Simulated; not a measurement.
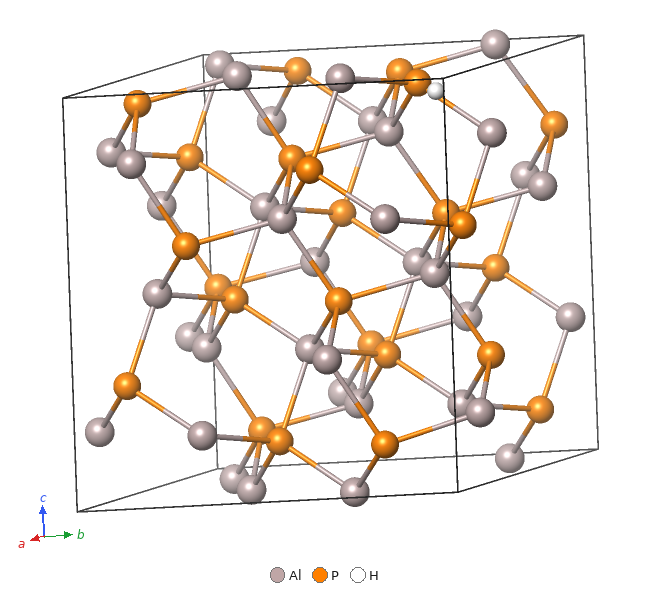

Drawn in the ball-and-stick manner and seen from a general direction. The frame is the simulation cell; atoms at its boundary are shown with their periodic copies. Cell: a = 10.058 Å, b = 10.058 Å, c = 10.058 Å, α = 84.05°, β = 84.05°, γ = 84.05°.

It has the composition Al24P24H. Its lattice is rhombohedral (trigonal R), its space group R3 (No. 146). One cell contains 24 Al, 24 P, 1 H, 49 atoms in all. The neighbours of Al are four P in a tetrahedral arrangement at about 2.4 to 2.5 Å. P bonds to four Al in a tetrahedral arrangement at about 2.4 to 2.5 Å. The bonds build a three-dimensional framework; H atoms get no bond from the drawing's distance rule.

Its origin is a structure listed in the Materials Project, repeated into a supercell with a point defect put in. The atoms were relaxed in a fixed cell with DFT PBE, scalar-relativistic, plane waves, PAW.

A run of the PBE relaxation behind this (49 atoms in its input) took 2.3 min of wall time on 4 threads of Arm Neoverse V1, with a peak memory of 1.7 GiB. The host was shared, and the program was a development build.
